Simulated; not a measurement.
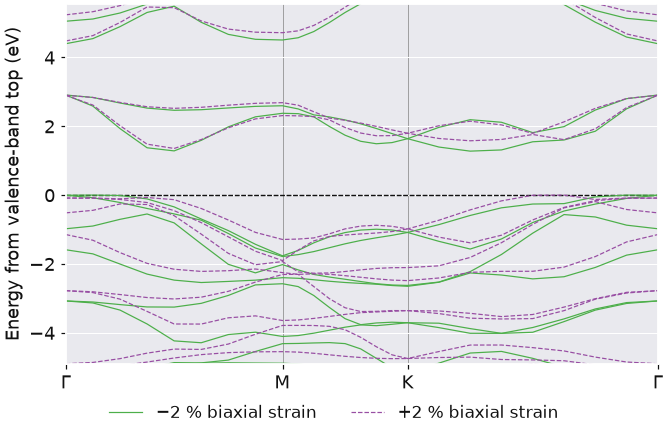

Band structures of PtSe2 (slab), 3 atoms in the cell, in two conditions, on a common k axis. Each is counted from its own valence-band top. DFT PBE+D3(BJ), scalar-relativistic, plane waves, PAW, no spin polarisation.

### What does the change do to the gap?

With −2 % biaxial strain the gap along the path is 1.28 eV, indirect; with +2 % biaxial strain the gap along the path is 1.35 eV, indirect. The change is 0.08 eV from the first to the second.

The top valence band spans 1.8 eV in the first set and 1.3 eV in the second.

Spin-orbit coupling is left out, which matters for Pt.

Time and hardware: of two timed runs behind this (PBE+D3(BJ) relaxation; inputs of 3 atoms), the shorter took 23 s of wall time and the longer 28 s, on 2 threads of Arm Neoverse V2. The hosts were shared, and the program was a development build.
